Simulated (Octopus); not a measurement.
# SnS (Fm-3m) in Octopus: equation of state, part 2 of 2

Octopus 16.4.

## Step 4: Equation of state, PBEsol, 24.88 Å³/atom (volume scaled by 1.02)

inp

```
CalculationMode = gs
UnitsOutput = eV_Angstrom
PeriodicDimensions = 3
ExperimentalFeatures = yes
PseudopotentialSet = pseudodojo_pbesol
%LatticeParameters
 1*angstrom | 1*angstrom | 1*angstrom
%
%LatticeVectors
 0 | 2.9192058577 | 2.9192058577
 2.9192058577 | 0 | 2.9192058577
 2.9192058577 | 2.9192058577 | 0
%
%ReducedCoordinates
 "Sn" | 0.5 | 0.5 | 0.5
 "S" | 0 | 0 | 0
%
%Spacing
 0.14235795*angstrom | 0.14235795*angstrom | 0.14235795*angstrom
%
DerivativesOrder = 8
%KPointsGrid
 8 | 8 | 8
%
KPointsUseSymmetries = yes
XCFunctional = gga_x_pbe_sol + gga_c_pbe_sol
SmearingFunction = fermi_dirac
Smearing = 0.05*eV
ExtraStates = 6
Eigensolver = chebyshev_filter
ConvRelDens = 3e-7
MaximumIter = 120
```

Started as:

```bash
$ OMP_NUM_THREADS=1 octopus > out.log
```

It took 2.9 min on 1 thread of Intel Xeon Platinum 8488C (Sapphire Rapids), shared host; peak memory 0.7 GiB.

The run converged. Its results:

- Free energy: -2440.3109 eV
- Band gap on the k mesh: 0.62 eV, direct

Caveat: spin-orbit coupling is left out, which moves the levels of the heavy elements.

## Step 5: Equation of state, PBEsol, 23.41 Å³/atom (volume scaled by 0.96)

inp: that of step 4 with these lines changed.

```diff
@@ -9,5 +9,5 @@
 %LatticeVectors
- 0 | 2.9192058577 | 2.9192058577
- 2.9192058577 | 0 | 2.9192058577
- 2.9192058577 | 2.9192058577 | 0
+ 0 | 2.8608060062 | 2.8608060062
+ 2.8608060062 | 0 | 2.8608060062
+ 2.8608060062 | 2.8608060062 | 0
 %
@@ -18,3 +18,3 @@
 %Spacing
- 0.14235795*angstrom | 0.14235795*angstrom | 0.14235795*angstrom
+ 0.13951002*angstrom | 0.13951002*angstrom | 0.13951002*angstrom
 %
@@ -32 +32,6 @@
 MaximumIter = 120
+%Output
+ density | cube
+ elf | cube
+ potential | cube
+%
```

Started as:

```bash
$ OMP_NUM_THREADS=1 octopus > out.log
```

Wall time 2.8 min (1 thread of Intel Xeon Platinum 8488C (Sapphire Rapids), shared host); peak memory 0.7 GiB.

It converged, with:

```yaml
Free_energy: -2440.3180 eV
Band_gap_on_the_k_mesh: 0.71 eV, indirect (least direct gap 0.84 eV)
```

Caveat: spin-orbit coupling is left out, which moves the levels of the heavy elements.

## Step 6: Equation of state, PBEsol, 25.36 Å³/atom (volume scaled by 1.04)

inp: that of step 5 with these lines changed.

```diff
@@ -9,5 +9,5 @@
 %LatticeVectors
- 0 | 2.8608060062 | 2.8608060062
- 2.8608060062 | 0 | 2.8608060062
- 2.8608060062 | 2.8608060062 | 0
+ 0 | 2.9381622711 | 2.9381622711
+ 2.9381622711 | 0 | 2.9381622711
+ 2.9381622711 | 2.9381622711 | 0
 %
@@ -18,3 +18,3 @@
 %Spacing
- 0.13951002*angstrom | 0.13951002*angstrom | 0.13951002*angstrom
+ 0.14328238*angstrom | 0.14328238*angstrom | 0.14328238*angstrom
 %
@@ -32,6 +32 @@
 MaximumIter = 120
-%Output
- density | cube
- elf | cube
- potential | cube
-%
```

Potentials or basis: pseudodojo_pbesol (PseudoDojo 0.4, PBEsol).

Started as:

```bash
$ OMP_NUM_THREADS=1 octopus > out.log
```

Run time: 3.1 min. Hardware: 1 thread of Intel Xeon Platinum 8488C (Sapphire Rapids), shared host; peak memory 0.7 GiB.

The run converged. Its results:

```
Free energy            : -2440.2993 eV
Band gap on the k mesh : 0.53 eV, direct
```

Caveat: spin-orbit coupling is left out, which moves the levels of the heavy elements.

## Step 7: Equation of state, PBEsol, 22.93 Å³/atom (volume scaled by 0.94)

inp: that of step 6 with these lines changed.

```diff
@@ -9,5 +9,5 @@
 %LatticeVectors
- 0 | 2.9381622711 | 2.9381622711
- 2.9381622711 | 0 | 2.9381622711
- 2.9381622711 | 2.9381622711 | 0
+ 0 | 2.8407997153 | 2.8407997153
+ 2.8407997153 | 0 | 2.8407997153
+ 2.8407997153 | 2.8407997153 | 0
 %
@@ -18,3 +18,3 @@
 %Spacing
- 0.14328238*angstrom | 0.14328238*angstrom | 0.14328238*angstrom
+ 0.13853440*angstrom | 0.13853440*angstrom | 0.13853440*angstrom
 %
@@ -32 +32,6 @@
 MaximumIter = 120
+%Output
+ density | cube
+ elf | cube
+ potential | cube
+%
```

Started as:

```bash
$ OMP_NUM_THREADS=1 octopus > out.log
```

It took 3 min on 1 thread of Intel Xeon Platinum 8488C (Sapphire Rapids), shared host; peak memory 0.7 GiB.

It converged, with:

```
Free energy            : -2440.3070 eV
Band gap on the k mesh : 0.73 eV, indirect (least direct gap 0.82 eV)
```

Caveat: spin-orbit coupling is left out, which moves the levels of the heavy elements.

## Step 8: Equation of state, PBEsol, 25.85 Å³/atom (volume scaled by 1.06)

inp: that of step 7 with these lines changed.

```diff
@@ -9,5 +9,5 @@
 %LatticeVectors
- 0 | 2.8407997153 | 2.8407997153
- 2.8407997153 | 0 | 2.8407997153
- 2.8407997153 | 2.8407997153 | 0
+ 0 | 2.956877185 | 2.956877185
+ 2.956877185 | 0 | 2.956877185
+ 2.956877185 | 2.956877185 | 0
 %
@@ -18,3 +18,3 @@
 %Spacing
- 0.13853440*angstrom | 0.13853440*angstrom | 0.13853440*angstrom
+ 0.14419503*angstrom | 0.14419503*angstrom | 0.14419503*angstrom
 %
@@ -32,6 +32 @@
 MaximumIter = 120
-%Output
- density | cube
- elf | cube
- potential | cube
-%
```

Started as:

```bash
$ OMP_NUM_THREADS=1 octopus > out.log
```

Run time: 3.6 min. Hardware: 1 thread of Intel Xeon Platinum 8488C (Sapphire Rapids), shared host; peak memory 0.69 GiB.

Results (log left out):

| Quantity | Value |
| --- | --- |
| Free energy | -2440.2827 eV |
| Band gap on the k mesh | 0.44 eV, direct |

Caveat: spin-orbit coupling is left out, which moves the levels of the heavy elements.

## Step 9: Equation of state, PBEsol

Potentials or basis: pseudodojo_pbesol (PseudoDojo 0.4, PBEsol).

This step only gathers the single runs of the series.

Results:

```
Equilibrium volume                      : 23.93 Å³/atom
Bulk modulus                            : 49 GPa
Pressure derivative of the bulk modulus : 6.7
```

Energy against volume, from the lowest point:
```
volume (Å³/atom)  energy (meV/atom)
          22.926               7.22
          23.413               1.71
          23.901               0.00
          24.389               1.21
          24.877               5.30
          25.365              11.08
          25.852              19.37
```

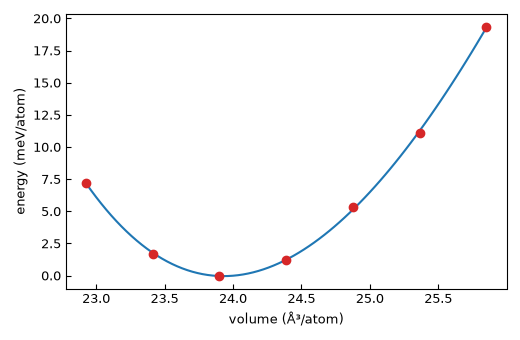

E(V) and its fit.

Caveat: the number of grid points is fixed, so the spacing changes with the cell, which shifts volumes and moduli.
